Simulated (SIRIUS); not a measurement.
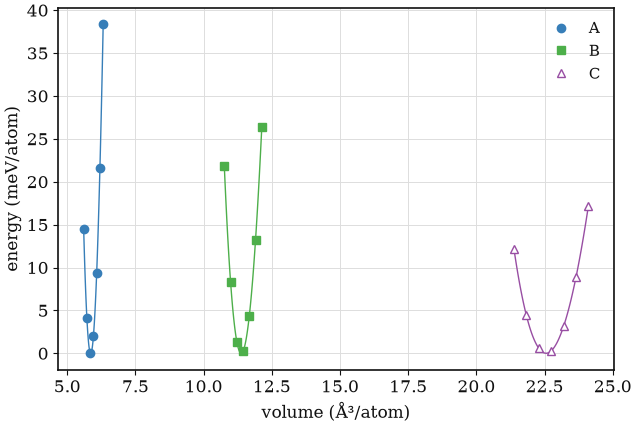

The figure shows the energy against volume, with one curve for each compound, for BN, GaN and MgS (all in space group F-43m (No. 216)). The labels are replaced by letters.

Calculation (SIRIUS 7.12.0): all-electron LAPW DFT, no spin polarisation; energies at scaled volumes of the given cell, shape and fractions fixed, counted from the fit's minimum, third-order Birch-Murnaghan fit. Level: PBEsol.

| setting | value |
| --- | --- |
| occupations | Fermi–Dirac |
| smearing width | 0.05 eV |
| potentials | all electron FP LAPW |

> Which letter stands for which compound?

A: BN; B: GaN; C: MgS.

Timing: 3 timed runs behind this (PBEsol equation of state) needed 3.7 to 19 min of wall time each, on one thread of various AMD EPYC and Arm Neoverse processors. Shared hosts.
